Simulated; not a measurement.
Hf$_{7}$TaO$_{16}$ (cell with a defect)

```
Ta Hf O
1.0
     4.21728    0.00000    5.19497
    -5.09568    5.17706    0.00192
    -5.09568   -5.17706    0.00192
Ta Hf O
1 7 16
Direct
  0.70644 0.93958 0.48797
  0.70777 0.44348 0.98665
  0.79046 0.01135 0.06051
  0.79258 0.51081 0.55534
  0.29151 0.55682 0.01320
  0.29214 0.05536 0.51398
  0.20905 0.48538 0.44376
  0.20801 0.98782 0.94526
  0.97888 0.14235 0.40383
  0.97896 0.63746 0.89481
  0.52058 0.60525 0.35990
  0.51787 0.10167 0.86238
  0.01967 0.36087 0.10507
  0.01669 0.86442 0.60458
  0.48069 0.89752 0.14362
  0.48007 0.39110 0.63447
  0.35193 0.80665 0.46607
  0.34293 0.30406 0.96911
  0.15977 0.53689 0.69574
  0.15322 0.02981 0.19689
  0.65331 0.69420 0.02609
  0.65914 0.19222 0.52655
  0.84092 0.97025 0.80033
  0.84742 0.47469 0.30390
```

Spin-polarised.

Computed with DFT PBEsol, scalar-relativistic, plane waves, PAW.

Core electrons are frozen (PAW), and the valence fields are smoothed inside the atomic spheres.

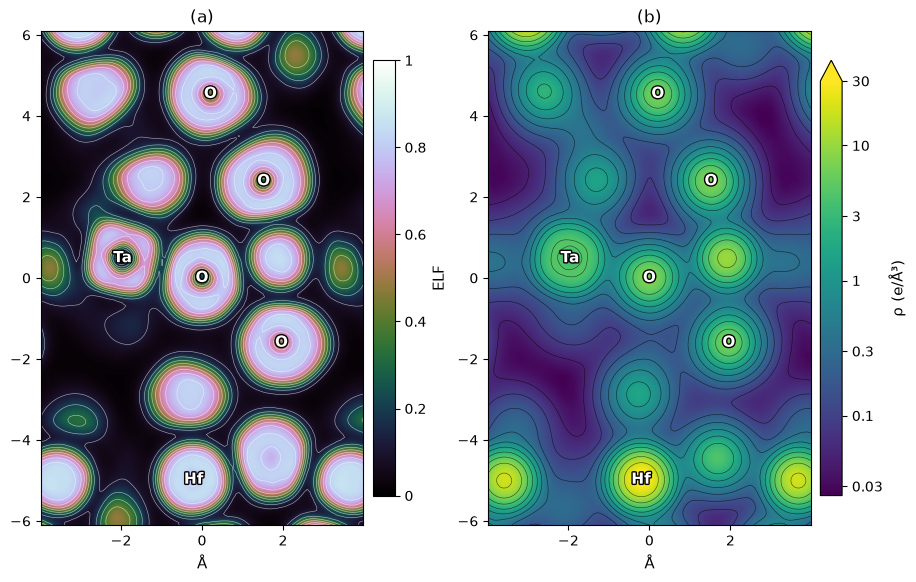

Figure 1. (a) ELF; (b) valence charge density (pseudo) on the (101) plane of the calculation cell.

### Describe what can be read from this map.

- The plane passes through Ta, Hf and O nuclei.
- Atoms just off the plane (Hf, 0.4 Å away and O, 0.4 Å away) can leave unmarked features too.
- Ta–O (2.03 Å): the density is about 0.8 e/Å³ at the midpoint; the ELF peaks at about 0.85 in the valence shell of O, 0.6 Å from its nucleus, and drops to about 0.20 between the two atoms: no shared electron pair shows on this line.
- Between the atoms the lowest density in this plane is 0.03 e/Å³.
- The features right at Ta and Hf lie inside the PAW spheres, where the map follows smoothed inner orbitals and isn't to be read closely.

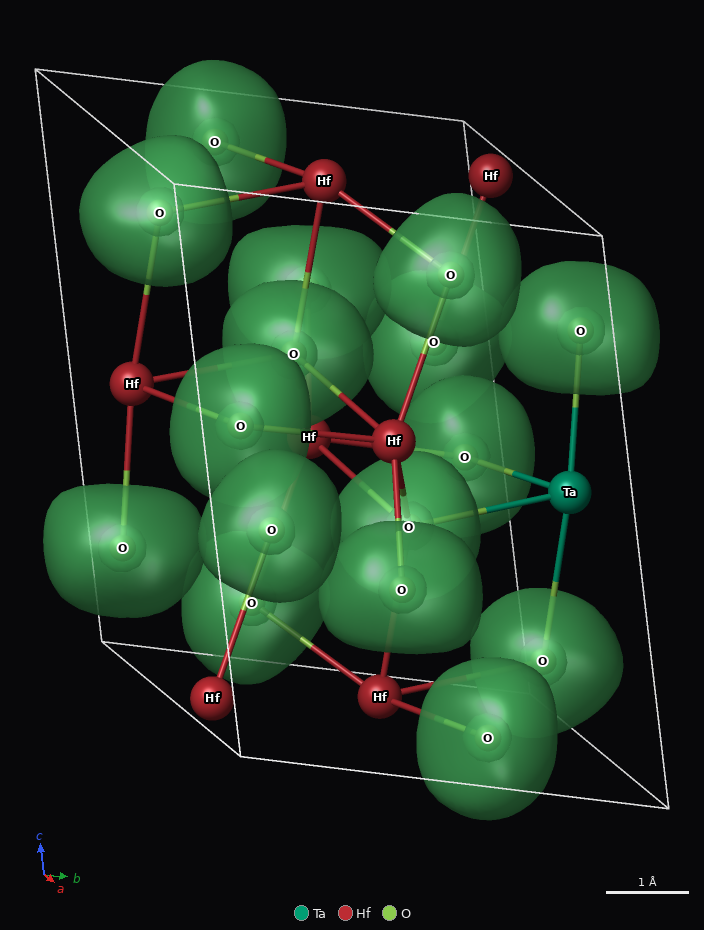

Figure 2. Isosurface of the ELF at 0.6 (green), seen slightly off an axis. Only the valence region is drawn (cores and ρ < 0.01 e/Å³ removed). Sticks mark near contacts.

### Describe the localisation domains.

At this value the surface marks out 16 regions wrapped around O (the valence shell of each), counted in one cell of 24 atoms. Regions shared between cells count once.


Ta–O (2.00 Å): the ELF peaks at about 0.85 in the valence shell of O, 0.6 Å from its nucleus, and drops to about 0.20 between the two atoms; no localised pair shows between them. Hf–O (2.03 Å): the ELF peaks at about 0.85 in the valence shell of O, 0.6 Å from its nucleus, and drops to about 0.20 between the two atoms; no localised pair shows between them.

Time and hardware: the PBEsol relaxation behind this (24 atoms in its input) took 2.2 min on 8 threads of Arm Neoverse N1, with a peak memory of 2 GiB. Command: `dft run input.yaml --threads 8 --pin off --max-ram 16384MiB --backend cpu --events-out ev --progress --plain --runs-dir out`. The host was shared, so the time is rough. The program was a development build.
